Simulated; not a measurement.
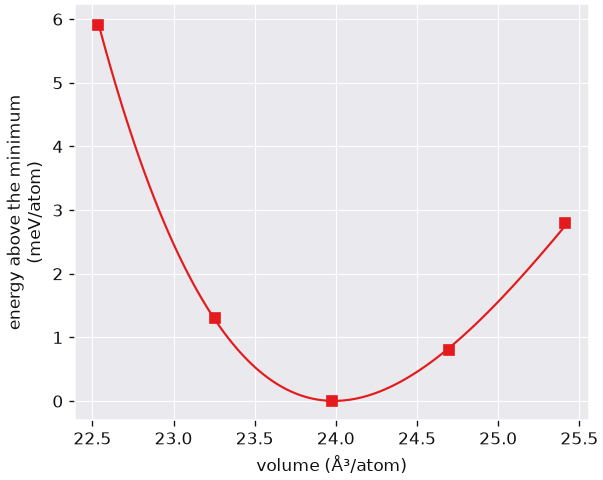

The picture above shows the energy above the minimum against volume for ZrS₂, space group P-3m1 (No. 164).

Structure:
```
Zr S
1.0
     3.69100    0.00000    0.00000
    -1.84550    3.19650    0.00000
     0.00000    0.00000    6.09632
Zr S
1 2
Direct
  0.00000 0.00000 0.00000
  0.66667 0.33333 0.76433
  0.33333 0.66667 0.23567
```

Computed with an electronic-structure code: third-order Birch-Murnaghan fit to density functional energies at scaled volumes of the given relaxed cell, shape and atoms relaxed at each volume (as far as symmetry leaves them free); energies count from the fitted minimum; plane waves with PAW datasets, Γ-centred k mesh. Level: r2SCAN, no spin polarisation.

- wave cutoff: 500 eV
- k mesh: 12×12×6
- occupations: Gaussian
- smearing width: 0.02 eV

From this curve and the settings, what does the calculation give for the pressure and gap on the k mesh at the same points?

The pressure falls from 1.55 GPa at volume 22.537 Å³/atom to −0.49 GPa at 25.414 Å³/atom, and changes sign near 23.98 Å³/atom. The gap on the k mesh stays open and runs from 1.139 eV at volume 22.537 Å³/atom to 1.518 eV at 25.414 Å³/atom.

| volume (Å³/atom) | pressure (GPa) | gap on the k mesh (eV) |
| --- | --- | --- |
| 22.537 | 1.55 | 1.139 |
| 23.256 | 0.61 | 1.269 |
| 23.975 | 0.00 | 1.375 |
| 24.695 | −0.33 | 1.459 |
| 25.414 | −0.49 | 1.518 |

Caveats: pressure derivative unusual.

Wall-clock times with 3 atoms in the input, where recorded: r2SCAN cell relaxation, 58 s; r2SCAN fixed-volume relaxation (4 runs), 67 to 77 s each. They ran on one thread of Arm Neoverse V2. Launch command: `dft run input.yaml --threads 1 --pin off --max-ram 2560MiB --backend cpu --events-out ev --progress --plain --runs-dir out`. The times give a sense of scale, and aren't a controlled comparison. The hosts were shared, so the times are rough. The program was a development build.
